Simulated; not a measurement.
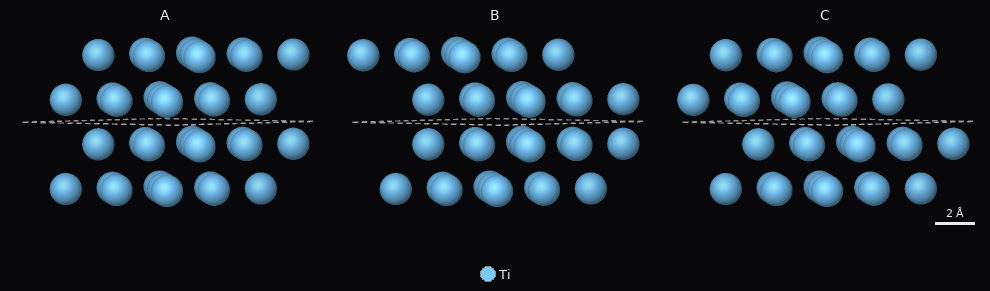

A scan of crystalline Ti (P6_3/mmc) along one coordinate. The picture is a spheres-only view of the layers on both sides of the dashed plane, seen from the side, nearly along that plane.

Theory: DFT PBEsol, scalar-relativistic, plane waves, PAW. Set-up: plane-wave cutoff 420 eV; k-point mesh 23 × 23 × 5; occupations gaussian; smearing width 0.15 eV; no spin polarisation. Energies (free energies at the smearing named) are counted from the relaxed crystal.

### Which coordinate changes from frame to frame?

The crystal above a cut along the (0 0 1) plane of the conventional cell (between a plane of Ti below and one of Ti above, 2.30 Å apart) is slid rigidly by fractions of an in-plane lattice vector 5.02 Å long (a generalised stacking fault). In the frames the slip is 0.00 (A), 0.333 (B), 0.667 (C). One cut stands in each cell, which starts 13.8 Å high; nothing is relaxed, and the dashed outline marks the cut. Their energies are 0 mJ/m², 1118 mJ/m², 309 mJ/m².

Timing: 5 of the runs behind this (PBEsol single point; inputs of 6 atoms) took 22 to 99 s of wall time each (median 92 s), on 2 threads of Intel Xeon Platinum 8259CL (Skylake/Cascade Lake). The hosts were shared, and the program was a development build.
